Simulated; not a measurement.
Start from this file.

```
CELL_PARAMETERS angstrom
4.31901 0.00000 0.00000
0.00000 4.31901 0.00000
0.00000 0.00000 9.38784
ATOMIC_POSITIONS crystal
Sn 0.00000 0.50000 0.25000
Sn 0.00000 0.00000 0.00000
O 0.50000 0.50000 0.29637
O 0.00000 0.50000 0.45363
O 0.00000 0.00000 0.20363
O 0.00000 0.50000 0.04637
Sn 0.50000 0.00000 0.75000
Sn 0.50000 0.50000 0.50000
O 0.00000 0.00000 0.79637
O 0.50000 0.00000 0.95363
O 0.50000 0.50000 0.70363
O 0.50000 0.00000 0.54637
```

### What crystal do these data define?

It has the composition SnO2. It takes space group I4_1/amd (No. 141) on a body-centred tetragonal lattice. The cell comprises 4 formula units: 4 Sn, 8 O. The polyhedra are SnO6 octahedra; they share corners and edges. Sn is linked to six O in a distorted octahedral arrangement at 1.91 to 2.20 Å. The neighbours of O are three Sn at 1.91 to 2.20 Å. The bonds build a three-dimensional framework.

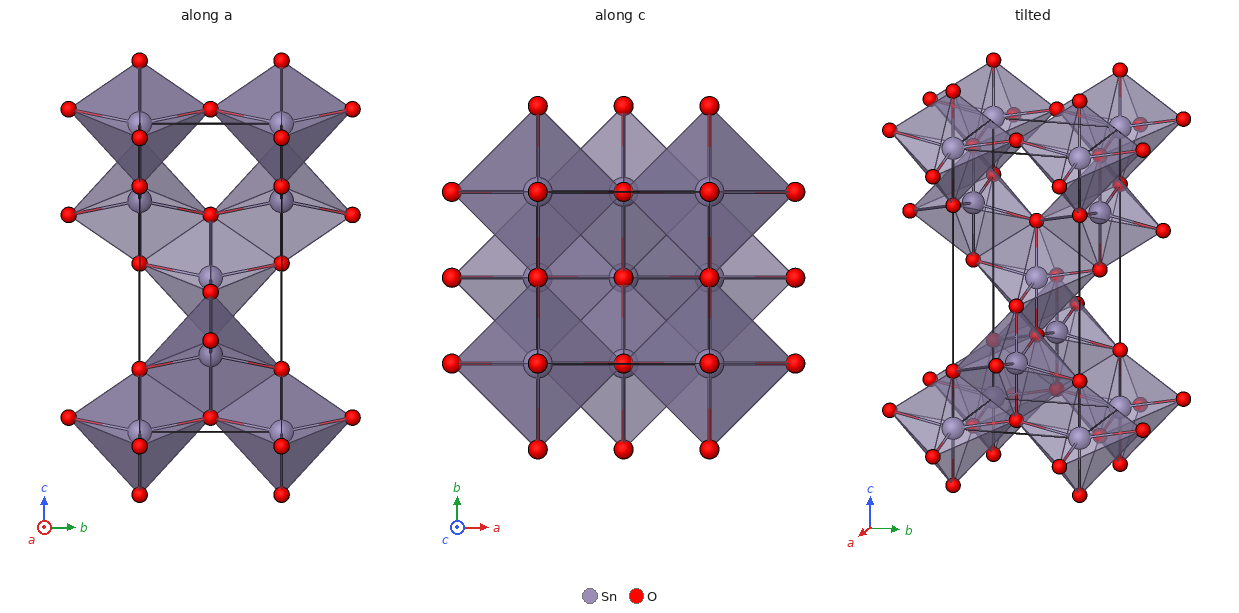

View along the a axis, along the c axis and slightly off an axis, drawn as a polyhedral model. The lines enclose the conventional unit cell; boundary atoms appear with their images. Some atoms of the next cells are drawn as well.

Origin of the cell: a structure listed in the Materials Project. The cell was then strained or its atoms displaced on purpose. It was run through an electronic-structure code as a DFT input.

At this level of theory the run's own cell isn't at rest (force components up to 1.9 eV/Å), so its distances can differ from those at equilibrium, the more so the softer the solid.

Cost: the r2SCAN single point behind this (6 atoms in its input) took 16 s on 2 threads of Arm Neoverse V2, with a peak memory of 0.94 GiB. The command was `dft run input.yaml --threads 2 --pin off --max-ram 5120MiB --backend cpu --events-out ev --progress --plain --runs-dir out`. The host was shared with other jobs. The program was a development build.
